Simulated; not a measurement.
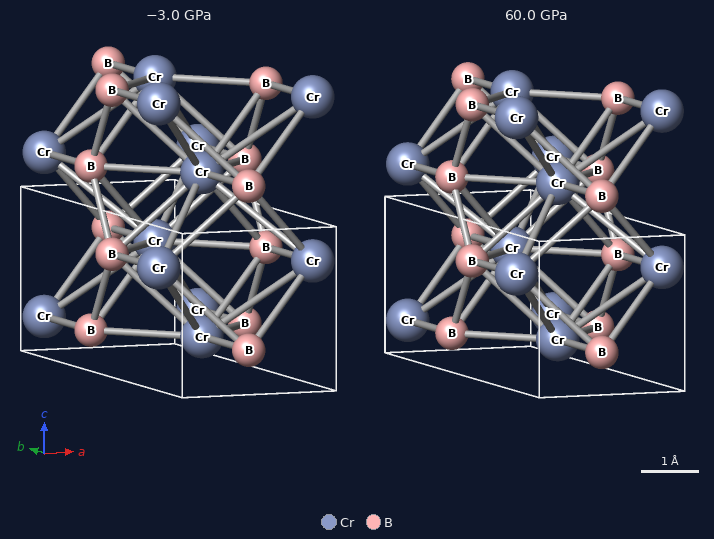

Solid CrB (set up in Cmcm), relaxed (cell and atoms) at several target pressures. The picture shows the first and the last member. A ball-and-stick model of the conventional cell (2 times the calculation's cell), repeated 1 × 1 × 2 with one cell outlined, seen slightly off an axis. Lengths and directions refer to the drawn axes.

Computed with an electronic-structure code: DFT PBEsol, scalar-relativistic, plane waves, PAW. Set-up: plane-wave cutoff 420 eV; k-point mesh 16 × 16 × 14 at −3.0 to 30.0, 16 × 16 × 16 at 60.0 GPa; occupations gaussian; smearing width 0.1 eV; no spin polarisation; cell and atoms relaxed; force threshold 0.008 eV/Å.

```json
{"pressure (GPa)": "−3.0", "volume (Å³/atom)": "8.213", "a (Å)": "2.904", "b (Å)": "7.796", "c (Å)": "2.902"}
{"pressure (GPa)": "0.0", "volume (Å³/atom)": "8.135", "a (Å)": "2.893", "b (Å)": "7.773", "c (Å)": "2.894"}
{"pressure (GPa)": "3.0", "volume (Å³/atom)": "8.060", "a (Å)": "2.883", "b (Å)": "7.751", "c (Å)": "2.885"}
{"pressure (GPa)": "8.0", "volume (Å³/atom)": "7.943", "a (Å)": "2.868", "b (Å)": "7.717", "c (Å)": "2.872"}
{"pressure (GPa)": "15.0", "volume (Å³/atom)": "7.793", "a (Å)": "2.847", "b (Å)": "7.672", "c (Å)": "2.854"}
{"pressure (GPa)": "30.0", "volume (Å³/atom)": "?", "a (Å)": "?", "b (Å)": "?", "c (Å)": "?"}
{"pressure (GPa)": "60.0", "volume (Å³/atom)": "7.068", "a (Å)": "2.746", "b (Å)": "7.447", "c (Å)": "2.765"}
```

> Estimate the missing row from the others, and compare with the calculation.

Murnaghan's form V = V₀(1 + B′P/B₀)^(−1/B′), with V₀ = 8.135 Å³ from the row at zero pressure, fits the other rows with B₀ = 320 GPa and B′ = 3.90 (largest miss 0.001 Å³). At 30.0 GPa it gives 8.135 × (1 + 3.90 × 30.0/320)^(−1/3.90) = 7.510 Å³ per atom. The calculation gives 7.512 Å³/atom (a = 2.809 Å, b = 7.587 Å, c = 2.820 Å). The estimate is 0.002 Å³/atom too low. From the first member to the last: Cr–Cr 2.904 → 2.746 Å, Cr–Cr 2.623 → 2.478 Å, Cr–Cr 2.902 → 2.765 Å.

The whole series:

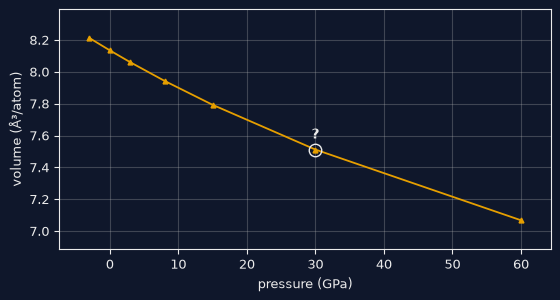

Whether another phase lies lower wasn't checked.

Limits of the set-up: an element that often carries a moment was run without spin polarisation.

Run times: 7 of the runs behind this (inputs of 4 atoms) needed 88 s to 3.1 min of wall time each (median 1.9 min), on one thread of Arm Neoverse V1. For example: PBEsol cell relaxation, 88 s. Launch command: `dft run input.yaml --threads 1 --pin off --max-ram 2560MiB --backend cpu --events-out ev --progress --plain --runs-dir out`. The hosts were shared, and the program was a development build.
